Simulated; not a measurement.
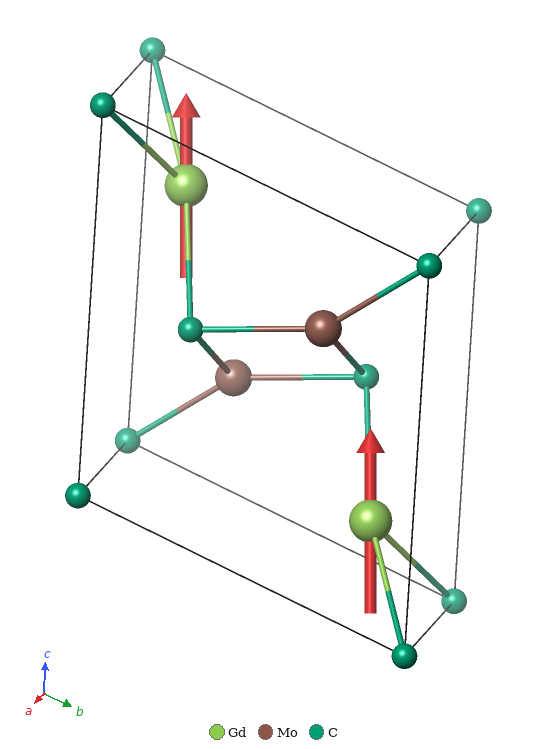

View slightly off an axis, drawn as a ball-and-stick model. One cell (the run's own, in a reduced setting) is framed, with atoms on its boundary repeated. Arrows are the site magnetic moments above 0.25 μB (those induced on non-metal atoms are left out); longer means larger, and red and blue are up and down (without spin-orbit coupling the axis itself is arbitrary).

This is the state reached for Gd₂Mo₂C₃. Theory: DFT LDA, scalar-relativistic, plane waves, PAW. Numerical settings: a basis cut at 420 eV, k-points about 0.20 Å⁻¹ apart, Gaussian smearing of 0.05 eV, collinear spins.

> Name the magnetic order and give the moments.

Ferromagnetic (within this cell). Site moments: 2 Gd +6.8 μB. The net spin moment of the whole cell is 14.0 μB, including what lies between the atoms and on sites without an arrow.

It goes back to a measured structure from the Crystallography Open Database. Earlier steps of the study may have refined or changed the cell and positions. A calculation with the program used it as input.

At this level of theory the cell isn't at rest (stretched, at -9 GPa), so its distances can differ from those at equilibrium, the more so the softer the solid, and its magnetic state may change on relaxation.

The LDA single point behind this (7 atoms in its input) needed 16 s on 4 threads of Intel Xeon Platinum 8559C (Emerald Rapids), with a peak memory of 1.5 GiB. Launch command: `dft run input.yaml --threads 4 --pin off --max-ram 8192MiB --backend cpu --events-out ev --progress --plain --runs-dir out`. The host was shared, so the time is rough. The program was a development build.
